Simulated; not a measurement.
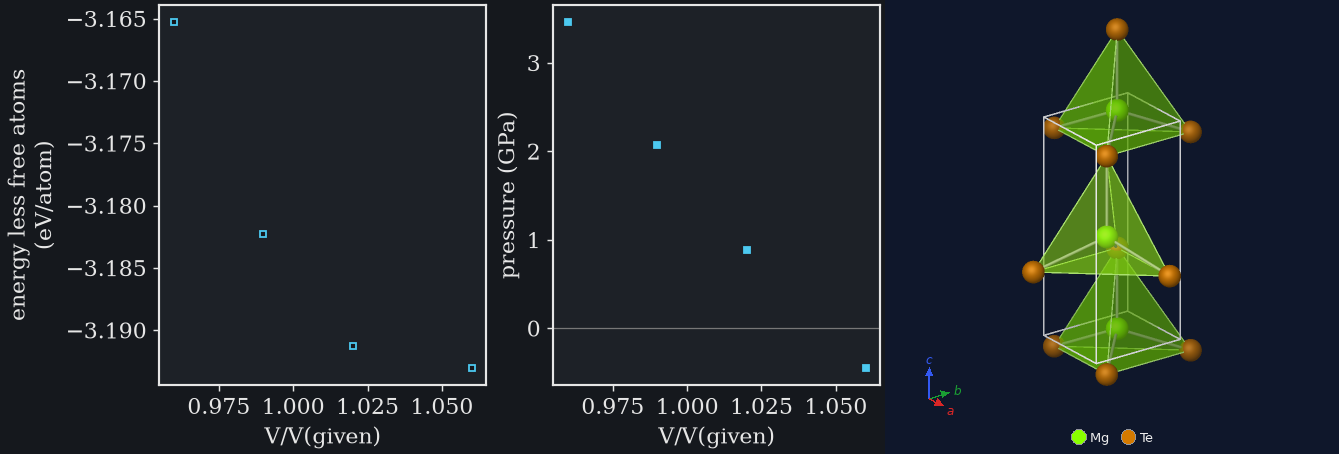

The figure shows the energy less free atoms and pressure against V/V(given) for MgTe, space group P6_3mc (No. 186). The conventional cell is drawn beside the plot.

Starting cell:
```yaml
crystal:
  lattice:
    - [4.54000, 0.00000, 0.00000]
    - [-2.27000, 3.93176, 0.00000]
    - [0.00000, 0.00000, 7.39500]
  atoms:
    - { symbol: Mg, position: [0.33333, 0.66667, 0.00000] }
    - { symbol: Mg, position: [0.66667, 0.33333, 0.50000] }
    - { symbol: Te, position: [0.33333, 0.66667, 0.37000] }
    - { symbol: Te, position: [0.66667, 0.33333, 0.87000] }
```

Method: periodic Kohn-Sham DFT of a crystal at fixed atoms, scaled to the stated factor times the given cell; pressure positive in compression, energy less spherical unpolarised free atoms. Level: PBE.

```json
{"setting": "method", "value": "all-electron LAPW"}
{"setting": "relativity", "value": "scalar"}
{"setting": "k mesh", "value": "9×9×5"}
{"setting": "occupations", "value": "Fermi–Dirac"}
{"setting": "smearing width", "value": "0.03 eV"}
{"setting": "basis error target", "value": "0.5 (meV/atom)"}
{"setting": "nucleus", "value": "Gaussian"}
```

V(given) is 33.00 Å³/atom.

The point at V/V(given) 1.00 is left out of the plot. What does the calculation give there?

| V/V(given) | energy less free atoms (eV/atom) | pressure (GPa) |
| --- | --- | --- |
| 1.00 | −3.1861 | 1.661 |

Limits of the calculation: no spin-orbit coupling on heavy atoms; the atomic fractions, and in a volume scan the shape, are frozen while scaling, which makes layered, chain and framework solids too stiff.

Run times: 5 timed runs behind this (inputs of 4 atoms) took 85 to 88 s of wall time each (median 85 s), on one thread of Arm Neoverse V1 or Intel Xeon Platinum 8488C (Sapphire Rapids). Launch command: `dft run input.yaml --threads 1 --pin off --max-ram 6144MiB --backend cpu --events-out ev --progress --plain --runs-dir out`. The hosts were shared, and the program was a development build.
